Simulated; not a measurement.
A series of calculations on NbRu

**1. Relaxation**

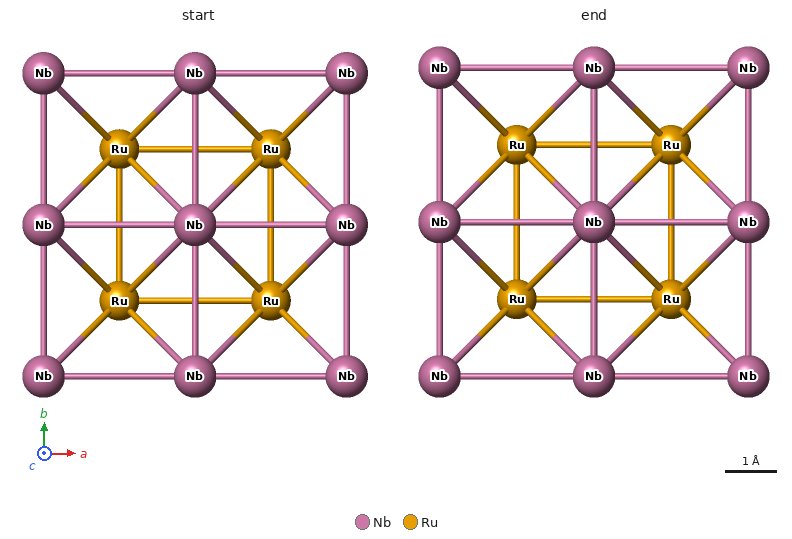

The structure of solid NbRu (set up in P4/mmm) (coarse preliminary run) before (left) and after (right) a relaxation, at one scale.

Style: ball-and-stick. Shown: the cell of the calculation, repeated 2 × 2 × 1 with one cell outlined, along the c axis.

The calculation used DFT r2SCAN, scalar-relativistic, plane waves, PAW. (plane-wave cutoff 500 eV; k-point mesh 6 × 6 × 6; occupations gaussian; smearing width 0.1 eV; no spin polarisation; cell and atoms relaxed; force threshold 0.05 eV/Å; at most 80 steps)

Q: Describe what moved and what it gained.

A: No atom moves by more than 0.005 Å relative to the cell. Cell: a = b 3.000 → 3.056 Å (+1.9 %), c 3.380 → 3.378 Å (−0.1 %). Volume +3.7 %. Some distances before and after: Nb–Nb 3.000 → 3.056 Å, Ru–Ru 3.000 → 3.056 Å, Nb–Ru 2.712 → 2.743 Å. The space group stays P4/mmm (No. 123). Over 2 accepted moves (4 points after the start) the energy falls by 35.2 meV per cell of the calculation. All forces vanish by symmetry, so only the cell relaxes. Pressure: 9.74 GPa at the start and −0.05 GPa at the end. The line search rejected the trial step at point 1 of the run, counted from 0. The SCF was repeated once at an unchanged geometry on a basis and grid sized afresh for the cell, which shifted the energy by 0.8 meV per cell of the calculation at most.

**2. Relaxation**

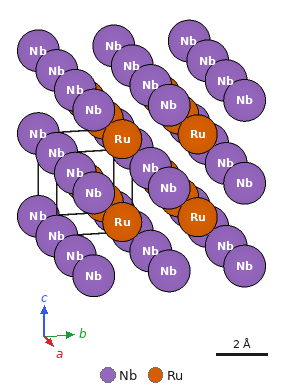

This is the input geometry for a relaxation of crystalline NbRu (set up in P4/mmm). A spheres-only model of the cell of the calculation, repeated 3 × 2 × 2 with one cell outlined, seen slightly off an axis.

The calculation used an electronic-structure code, DFT r2SCAN, scalar-relativistic, plane waves, PAW.

Input file:
```yaml
crystal:
  lattice:
    - [3.0561297943, 0.0, 0.0]
    - [0.0, 3.0561297943, 0.0]
    - [0.0, 0.0, 3.3778092298]
  atoms:
    - { symbol: Nb, position: [0.0, 0.0, 0.0] }
    - { symbol: Ru, position: [0.5, 0.5, 0.5] }
basis:
  ecutwfc: 500
kpoints:
  mp_grid: { grid: [14, 14, 12] }
hamiltonian:
  xc: r2scan
scf:
  occupations: { method: gaussian, width: 0.1 }
output:
  forces: true
  stress: true
  eigenvalues: true
relax:
  adjacent_minimum: "off"
  f_tol: 0.005
  max_steps: 80
  cell: { stress_tol: 0.05 }
```

Command:
```bash
dft run input.yaml --threads 1 --pin off --max-ram 1331MiB --backend cpu --events-out ev --progress --plain --runs-dir out
```

Q: Predict the outcome.

A: No atom moves by more than 0.005 Å relative to the cell. The drawn cell changes at constant volume: a = b 3.056 → 3.048 Å (−0.3 %), c 3.378 → 3.397 Å (+0.6 %). Some distances before and after: Nb1–Nb1 3.056 → 3.048 Å, Ru2–Ru2 3.056 → 3.048 Å. The space group stays P4/mmm (No. 123). The energy falls by 0.8 meV per cell of the calculation in 3 accepted moves (5 points after the start). All forces vanish by symmetry, so only the cell relaxes. The pressure goes from 0.06 to 0.00 GPa. The line search rejected the trial step at point 1 of the run, counted from 0. The SCF was repeated once at an unchanged geometry on a basis and grid sized afresh for the cell, which shifted the energy by less than 0.05 meV per cell of the calculation at most.

History of the run:

```json
{"step": "0", "E − E(0), meV/atom": "0.00", "pressure, GPa": "0.06", "volume, Å³/atom": "15.774", "note": ""}
{"step": "1", "E − E(0), meV/atom": "0.06", "pressure, GPa": "0.04", "volume, Å³/atom": "15.776", "note": "rejected"}
{"step": "2", "E − E(0), meV/atom": "-0.37", "pressure, GPa": "-0.07", "volume, Å³/atom": "15.783", "note": ""}
{"step": "3", "E − E(0), meV/atom": "-0.37", "pressure, GPa": "0.06", "volume, Å³/atom": "15.775", "note": ""}
{"step": "4", "E − E(0), meV/atom": "-0.37", "pressure, GPa": "0.00", "volume, Å³/atom": "15.779", "note": ""}
{"step": "5", "E − E(0), meV/atom": "-0.38", "pressure, GPa": "0.00", "volume, Å³/atom": "15.779", "note": "same geometry, new basis"}
```

**3. Series**

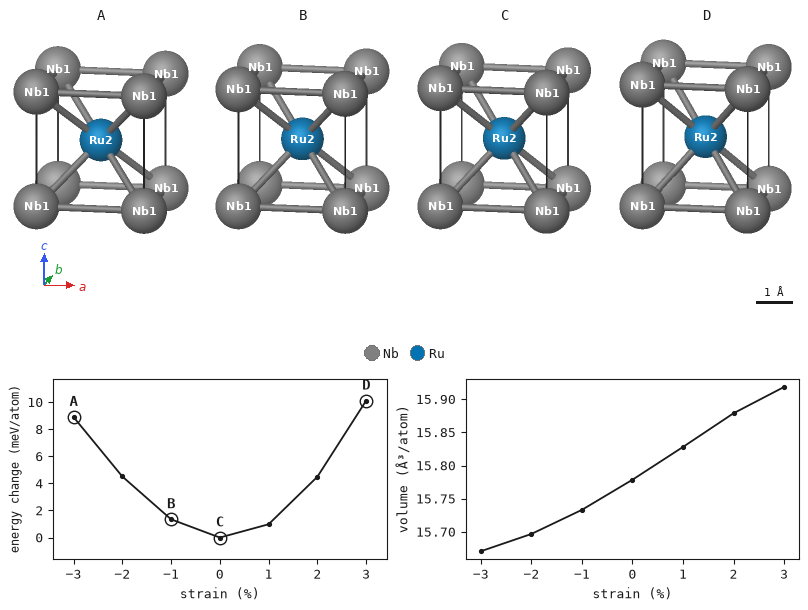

Members of a series of calculations on solid NbRu (set up in P4/mmm), marked on the first curve. The picture is a ball-and-stick view of the cell of the calculation, seen slightly off an axis.

All numbers below come from an electronic-structure code, DFT r2SCAN, scalar-relativistic, plane waves, PAW. Set-up: plane-wave cutoff 500 eV; k-point mesh 14 × 14 × 12; occupations gaussian; smearing width 0.1 eV; no spin polarisation.

### Which kind of strain is it, and how does the structure respond?

Uniaxial strain along c; a, b and atoms relaxed. A (strain −3.0 %): energy change 8.9 meV/atom, volume 15.67 Å³ per atom. B (strain −1.0 %): energy change 1.3 meV/atom, volume 15.73 Å³ per atom. C (strain 0.0 %): energy change 0.0 meV/atom, volume 15.78 Å³ per atom. D (strain 3.0 %): energy change 10.1 meV/atom, volume 15.92 Å³ per atom. The rest compares A with D. Cell: a = b 3.084 → 3.017 Å (−2.2 %), c 3.295 → 3.499 Å (+6.2 %). Volume +1.6 %. Near-neighbour distances before and after: Nb–Nb 3.084 → 3.017 Å, Ru–Ru 3.084 → 3.017 Å, Nb–Ru 2.733 → 2.759 Å.

Wall times with 2 atoms in the input, where recorded: r2SCAN single point, 31 s; r2SCAN cell relaxation (8 runs), 17 s to 1.7 min each. They ran on one thread of Arm Neoverse V2 (where recorded). Each time covers all that its run computed. Some hosts were shared, so the times are rough. The program was a development build.
